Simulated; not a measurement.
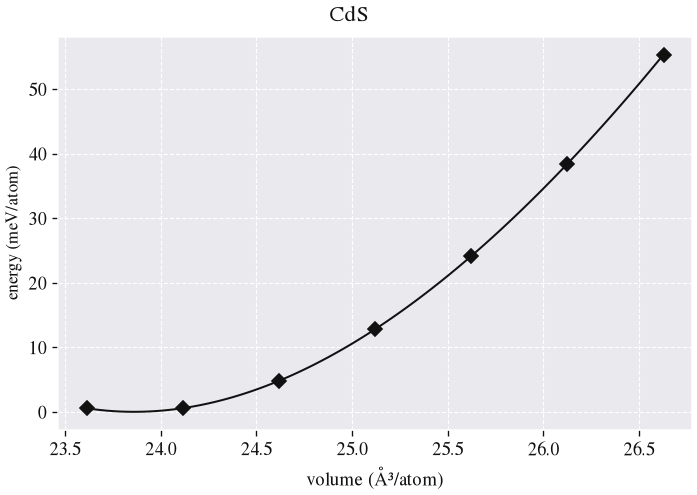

The plot gives the computed energy against volume for CdS, space group P6_3mc (No. 186).

Starting cell:
```cif
data_structure
_symmetry_space_group_name_H-M 'P 1'
_symmetry_Int_Tables_number 1
_cell_length_a 4.1500
_cell_length_b 4.1500
_cell_length_c 6.7370
_cell_angle_alpha 90.000
_cell_angle_beta 90.000
_cell_angle_gamma 120.000
_cell_volume 100.48
loop_
_atom_site_label
_atom_site_type_symbol
_atom_site_fract_x
_atom_site_fract_y
_atom_site_fract_z
_atom_site_occupancy
Cd1 Cd 0.66667 0.33333 0.50000 1
Cd2 Cd 0.33333 0.66667 0.00000 1
S1 S 0.66667 0.33333 0.87500 1
S2 S 0.33333 0.66667 0.37500 1
```

Method: all-electron LAPW DFT, no spin polarisation; energies at scaled volumes of the given cell, shape and fractions fixed, counted from the fit's minimum, third-order Birch-Murnaghan fit. Level: LDA.

- k mesh: 7×7×4
- occupations: Fermi–Dirac
- smearing width: 0.05 eV
- potentials: all electron LAPW, scalar relativistic
- program settings: basis error eV/atom 0.002

From this curve and the settings, what does the calculation give for the pressure at the same points?

The pressure falls from 0.73 GPa at volume 23.61 Å³/atom to −5.78 GPa at 26.63 Å³/atom, and changes sign near 23.87 Å³/atom.

```tsv
volume (Å³/atom)	pressure (GPa)
23.61	0.73
24.12	-0.70
24.62	-1.97
25.12	-3.10
25.62	-4.10
26.13	-4.99
26.63	-5.78
```

Limits of the calculation: the atomic fractions, and in a volume scan the shape, are frozen while scaling, which makes layered, chain and framework solids too stiff.

Cost: a run of the LDA equation of state behind this (4 atoms in its input) took 2.1 min of wall time on 2 threads of Arm Neoverse V2. The host was shared with other jobs. The program was a development build.
